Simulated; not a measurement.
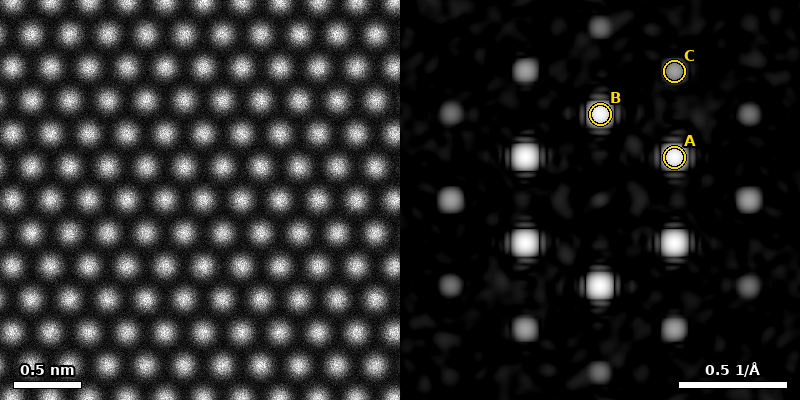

Dark-field STEM-like image of Rb (Fm-3m, No. 225) along [111]. Simulated incoherent Z contrast: every atom adds Z^1.7 spread by a probe of 1.30 Å full width; channelling and multiple scattering are left out. The probe carries 15 % of its weight in a tail 2.5 times as wide. Shot noise was added. Atomic positions: coordinates from a relaxation with DFT PBEsol, scalar-relativistic, plane waves, PAW.

The right panel is the modulus of the image's Fourier transform on a logarithmic scale.

a = 7.027 Å, b = 7.027 Å, c = 7.027 Å, α = 90.00°, β = 90.00°, γ = 90.00°

**Index the marked spots and give their plane spacings (the zone axis points at the viewer; indices equivalent by symmetry, or all signs reversed, are as good).**

A: (2 -2 0), d = 2.48 Å; B: (2 0 -2), d = 2.48 Å; C: (4 -2 -2), d = 1.43 Å. A and B enclose 60°, and every spot obeys the zone law hu + kv + lw = 0 for [111].

Time and hardware: the PBEsol cell relaxation behind this took 3.6 s on one thread (processor not recorded). The program was a development build.
